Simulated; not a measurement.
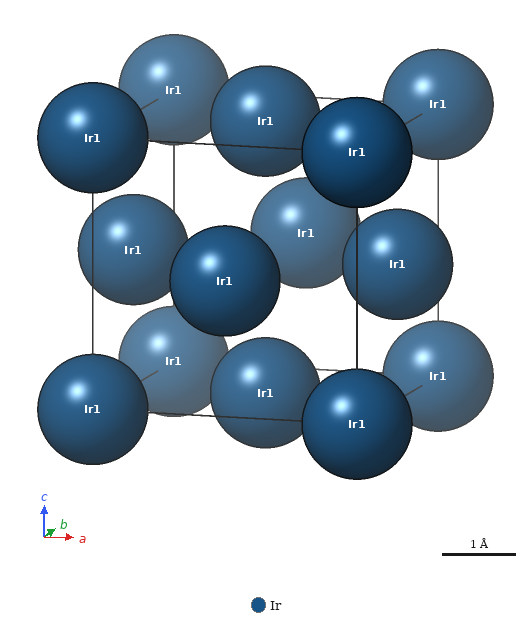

Fig. 1: The structure as given in the input (spheres-only view of the cell 4 times as large as that of the calculation, set on its symmetry axes, seen slightly off an axis; atoms are numbered from 1 in the order of the input).

# Ir: one change and its effect

System: Ir (1 atom in the cell).
Method of the first run: Kohn-Sham DFT of a periodic cell, RPBE with D3(BJ), built-in PAW, no spin polarisation.

The structure derives from an entry of the Crystallography Open Database. Text and figures count atoms from 1; the logs count them from 0 in places.

**Input, the first run**
```yaml
crystal:
  lattice:
    - [0.0, 1.9156, 1.9156]
    - [1.9156, 0.0, 1.9156]
    - [1.9156, 1.9156, 0.0]
  atoms:
    - { symbol: Ir, position: [0.0, 0.0, 0.0] }
hamiltonian:
  xc: rpbe
  pseudopotentials: { kind: paw }
  dispersion: d3bj
kpoints:
  mp_grid: { grid: [12, 12, 12] }
scf:
  occupations: { method: fermi_dirac, width: 0.05 }
output:
  forces: true
  stress: true
relax:
  f_tol: 0.01
  max_steps: 40
  cell: { stress_tol: 0.05 }
```

Command:
```bash
dft run input.yaml --threads 2 --pin off --max-ram 5632MiB --backend cpu --events-out ev --progress --plain --runs-dir out
```

Hardware: 2 threads of Arm Neoverse V1, 24 GiB of memory available, shared host.

**Output, shortened to warnings, some set-up lines, iterations and results (the first run)**
```
Basis set: ecut = 420 eV, 283 PW (Γ), exchange–correlation on 40×40×40 points (8 copies of the dense FFT grid, shifted against one another)
Symmetry: 48 space group operations
k-points: 72 of 1728
Initial density: superposition of atomic densities (neutral atoms: chi_scale 0, normalization atom), corrected by the library's trained network
[...]
SCF iter   1: F=—  HF=-11952.965232 eV  |F-HF|=—  |Δ(HF+E_count)|=         —  Δρ=4.58e-3  dr2=7.06e-4  ethr=1.77e-3  ⟨swp⟩=5.2  Hψ=4851  notcnv=0
SCF iter   2: F=—  HF=-11952.965812 eV  |F-HF|=—  |Δ(HF+E_count)|=   5.80e-4  Δρ=2.23e-3  dr2=1.23e-4  ethr=4.15e-6  ⟨swp⟩=2.1  Hψ=1844  notcnv=0
SCF iter   3: F=—  HF=-11952.966072 eV  |F-HF|=—  |Δ(HF+E_count)|=   2.60e-4  Δρ=9.49e-4  dr2=2.13e-5  ethr=7.21e-7  ⟨swp⟩=2.4  Hψ=1234  notcnv=0
SCF iter   4: F=—  HF=-11952.966130 eV  |F-HF|=—  |Δ(HF+E_count)|=   5.83e-5  Δρ=5.76e-5  dr2=2.56e-7  ethr=1.25e-7  ⟨swp⟩=2.0  Hψ=1275  notcnv=0
SCF iter   5: F=-11952.966130 eV  HF=-11952.966130 eV  |F-HF|=7.35e-10  |Δ(HF+E_count)|=   2.04e-8  Δρ=1.01e-5  dr2=5.09e-9  ethr=1.51e-9  ⟨swp⟩=2.3  Hψ=1293  notcnv=0
[... 38 lines ...]
SCF iter   2: F=—  HF=-11953.089562 eV  |F-HF|=—  |Δ(HF+E_count)|=   1.59e-7  Δρ=2.33e-6  dr2=1.90e-10  ethr=5.45e-12  ⟨swp⟩=2.2  Hψ=1577  notcnv=0
SCF iter   3: F=—  HF=-11953.089562 eV  |F-HF|=—  |Δ(HF+E_count)|=  2.11e-10  Δρ=5.17e-7  dr2=2.49e-11  ethr=1.12e-12  ⟨swp⟩=2.6  Hψ=1248  notcnv=0
SCF iter   4: F=-11953.089562 eV  HF=-11953.089562 eV  |F-HF|=1.82e-12  |Δ(HF+E_count)|=  1.09e-11  Δρ=8.52e-8  dr2=3.88e-13  ethr=1.00e-12  ⟨swp⟩=5.0  Hψ=3351  notcnv=0
SCF 8 converged in 4 iterations: F = -11953.089562 eV  dr2 = 3.88e-13
relax step   8: F+E_penalty+E_count = -11953.08956151 eV  Δ(F+E_penalty+E_count) = -5.648e-6 eV  max|allowed force component| = 0.000e0 eV/Å  Δτ_max = 0.0000 Å  P = -0.001 …
basis re-selected at this cell: Δ(F+E_penalty+E_count) = -5.648e-6 eV, ΔP = -0.001 GPa vs the last step (what re-selecting the basis moved, of the pressure what is left beyond the Pulay correction that the steps carried, after the strain that the cell walked since its last selection, with what the …
SCF converged after 4 iterations
Free energy (F): -11953.089562 eV
Harris-Foulkes:  -11953.089562 eV  (|F-HF|=1.82e-12)
Internal energy: -11953.085537 eV  (E = F + TS)
E sigma→0 (E₀):  -11953.087549 eV
Entropy (-TS):   -0.004025 eV (-4.025 meV/atom)
Fermi energy:    28.895185 eV
--- Per-component energies (eV) ---
  E_band       = -38.291955
  E_kinetic    = 628.151285
  E_local      = -962.600415  (includes V_loc(G=0)·N_el)
  E_nonlocal   = 72.132861
  E_hartree    = 379.116087
  E_xc         = -270.103754
  E_vxc        = -302.627302  (∫ρ·V_xc dr)
  E_paw        = -9237.139275  (= ΣΔE_a)
  E_vpaw       = -231.580650  (= ΣTr[D̂ρ^β])
  E_aug_tail   = 0.000074  (compensation charges beyond the density's cutoff)
  E_ewald      = -2558.034756
  E_disp       = -4.576121  (pairwise vdW)
  E_core_change = -0.031522  (= ΣΔE_core)
  E_smearing   = -0.004025  (= −TS)
  E_closure    = 0.000000  (closes the sum)
  Σ components = -11953.089562   (vs F -11953.089562, Δ=0.00e0)
--- Forces (eV/Å), atoms counted from 1 ---
  atom   1  Ir     0.00000000     0.00000000     0.00000000
  max |Σ_I F_I| component: 2.47e-32 eV/Å
--- Stress (GPa, compression-positive) ---
       -0.000849      -0.000000      -0.000000
       -0.000000      -0.000849      -0.000000
       -0.000000      -0.000000      -0.000849
  P = ⅓ Tr σ = -0.0008 GPa (-0.008 kbar)
--- Relaxed structure (6 steps of the walk, 6 accepted, 2 SCFs on fresh bases) ---
  F+E_penalty+E_count = -11953.08956151 eV   max|allowed force component| = 0.000e0 eV/Å   (the final SCF, on the basis selected at the relaxed cell)
  cell:  # Å, volume = 12.9676 Å³
    - [-3.073141649979736e-34, 1.8647022107877413, 1.8647022107877413]
    - [1.8647022107877413, -7.229063679031034e-34, 1.8647022107877413]
    - [1.8647022107877413, 1.8647022107877413, 3.343837896587737e-35]
  atoms:
    - { symbol: Ir, position: [0.0, 0.0, 0.0] }
```

The second run used a changed input.

**The two runs side by side**

| quantity | the first run | the second run |
| --- | --- | --- |
| outcome | converged | converged |
| free energy per atom (eV) | −11953.0896 | −11950.4863 |
| energy per atom, smearing taken to zero (eV) | −11953.0875 | −11950.4840 |
| pressure (GPa) | 0.00 | 0.01 |
| volume per atom (Å³) | 12.97 | 13.95 |
| largest force (eV/Å) | 0.000 | 0.000 |
| SCF iterations | 32 | 21 |
| irreducible k-points | 72 | 72 |
| wall time (shared host) | 3.1 s | 2.8 s |

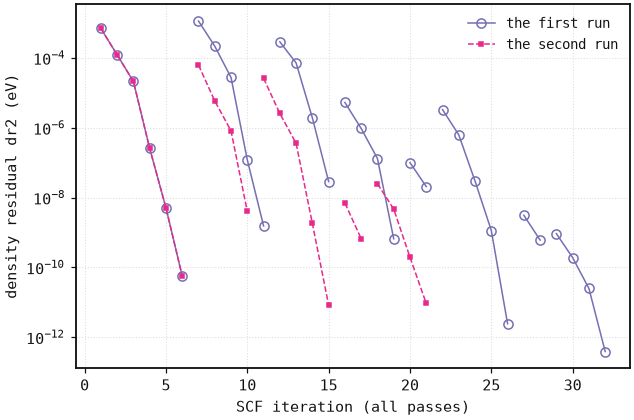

Fig. 2: Convergence of the two runs: density residual dr2 against the SCF iteration. A break in a curve parts two SCF passes. The first run takes 32 iterations in all, and the second run takes 21.

Which change of the input explains these differences?

The change (lines with − go, lines with + come):
```diff
-  dispersion: d3bj
+  dispersion: d4
```

The total energies belong to different models, so their difference says nothing on which is more stable or more accurate. The volume per atom goes from 12.97 to 13.95 Å³. The SCF takes 21 iterations over all geometry steps against 32.

**Output, shortened to warnings, some set-up lines, iterations and results (the second run)**
```
Basis set: ecut = 420 eV, 283 PW (Γ), exchange–correlation on 40×40×40 points (8 copies of the dense FFT grid, shifted against one another)
Symmetry: 48 space group operations
k-points: 72 of 1728
Initial density: superposition of atomic densities (neutral atoms: chi_scale 0, normalization atom), corrected by the library's trained network
[...]
SCF iter   1: F=—  HF=-11950.484323 eV  |F-HF|=—  |Δ(HF+E_count)|=         —  Δρ=4.58e-3  dr2=7.06e-4  ethr=1.77e-3  ⟨swp⟩=5.2  Hψ=4851  notcnv=0
SCF iter   2: F=—  HF=-11950.484902 eV  |F-HF|=—  |Δ(HF+E_count)|=   5.80e-4  Δρ=2.23e-3  dr2=1.23e-4  ethr=4.15e-6  ⟨swp⟩=2.1  Hψ=1844  notcnv=0
SCF iter   3: F=—  HF=-11950.485163 eV  |F-HF|=—  |Δ(HF+E_count)|=   2.60e-4  Δρ=9.49e-4  dr2=2.13e-5  ethr=7.21e-7  ⟨swp⟩=2.4  Hψ=1234  notcnv=0
SCF iter   4: F=—  HF=-11950.485221 eV  |F-HF|=—  |Δ(HF+E_count)|=   5.83e-5  Δρ=5.76e-5  dr2=2.56e-7  ethr=1.25e-7  ⟨swp⟩=2.0  Hψ=1275  notcnv=0
SCF iter   5: F=-11950.485221 eV  HF=-11950.485221 eV  |F-HF|=7.37e-10  |Δ(HF+E_count)|=   2.04e-8  Δρ=1.01e-5  dr2=5.09e-9  ethr=1.51e-9  ⟨swp⟩=2.3  Hψ=1293  notcnv=0
[... 21 lines ...]
SCF iter   2: F=—  HF=-11950.486292 eV  |F-HF|=—  |Δ(HF+E_count)|=   7.95e-7  Δρ=1.43e-5  dr2=4.70e-9  ethr=1.47e-10  ⟨swp⟩=2.4  Hψ=1574  notcnv=0
SCF iter   3: F=—  HF=-11950.486292 eV  |F-HF|=—  |Δ(HF+E_count)|=  2.40e-10  Δρ=1.67e-6  dr2=1.96e-10  ethr=2.76e-11  ⟨swp⟩=3.0  Hψ=1524  notcnv=0
SCF iter   4: F=-11950.486292 eV  HF=-11950.486292 eV  |F-HF|=1.09e-11  |Δ(HF+E_count)|=  3.64e-12  Δρ=5.45e-7  dr2=9.28e-12  ethr=1.00e-12  ⟨swp⟩=3.5  Hψ=3993  notcnv=0
SCF 5 converged in 4 iterations: F = -11950.486292 eV  dr2 = 9.28e-12
relax step   5: F+E_penalty+E_count = -11950.48629195 eV  Δ(F+E_penalty+E_count) = +7.499e-5 eV  max|allowed force component| = 0.000e0 eV/Å  Δτ_max = 0.0000 Å  P = +0.011 …
basis re-selected at this cell: Δ(F+E_penalty+E_count) = +7.499e-5 eV, ΔP = +0.009 GPa vs the last step (what re-selecting the basis moved, of the pressure what is left beyond the Pulay correction that the steps carried, after the strain that the cell walked since its last selection, with what the …
SCF converged after 4 iterations
Free energy (F): -11950.486292 eV
Harris-Foulkes:  -11950.486292 eV  (|F-HF|=1.09e-11)
Internal energy: -11950.481670 eV  (E = F + TS)
E sigma→0 (E₀):  -11950.483981 eV
Entropy (-TS):   -0.004622 eV (-4.622 meV/atom)
Fermi energy:    26.403413 eV
--- Per-component energies (eV) ---
  E_band       = -74.359276
  E_kinetic    = 624.274203
  E_local      = -1046.516386  (includes V_loc(G=0)·N_el)
  E_nonlocal   = 71.778558
  E_hartree    = 403.975096
  E_xc         = -268.765596
  E_vxc        = -300.787820  (∫ρ·V_xc dr)
  E_paw        = -9236.727481  (= ΣΔE_a)
  E_vpaw       = -231.058103  (= ΣTr[D̂ρ^β])
  E_aug_tail   = 0.000059  (compensation charges beyond the density's cutoff)
  E_ewald      = -2496.715529
  E_disp       = -1.753073  (pairwise vdW)
  E_core_change = -0.031522  (= ΣΔE_core)
  E_smearing   = -0.004622  (= −TS)
  E_closure    = -0.000000  (closes the sum)
  Σ components = -11950.486292   (vs F -11950.486292, Δ=0.00e0)
--- Forces (eV/Å), atoms counted from 1 ---
  atom   1  Ir    -0.00000000     0.00000000    -0.00000000
  max |Σ_I F_I| component: 3.29e-32 eV/Å
--- Stress (GPa, compression-positive) ---
        0.011001      -0.000000      -0.000000
       -0.000000       0.011001      -0.000000
       -0.000000      -0.000000       0.011001
  P = ⅓ Tr σ = 0.0110 GPa (0.110 kbar)
--- Relaxed structure (4 steps of the walk, 3 accepted, 1 SCFs on fresh bases) ---
  F+E_penalty+E_count = -11950.48629195 eV   max|allowed force component| = 0.000e0 eV/Å   (the final SCF, on the basis selected at the relaxed cell)
  cell:  # Å, volume = 13.9467 Å³
    - [2.9298389189149645e-34, 1.9104992176721443, 1.9104992176721443]
    - [1.9104992176721443, 3.948913325494083e-34, 1.9104992176721443]
    - [1.9104992176721443, 1.9104992176721443, 1.2738430082238975e-34]
  atoms:
    - { symbol: Ir, position: [0.0, 0.0, 0.0] }
```

For both runs: Points of doubt noted for this run: forces on files of another functional. Spin–orbit coupling is left out, which matters for Ir.
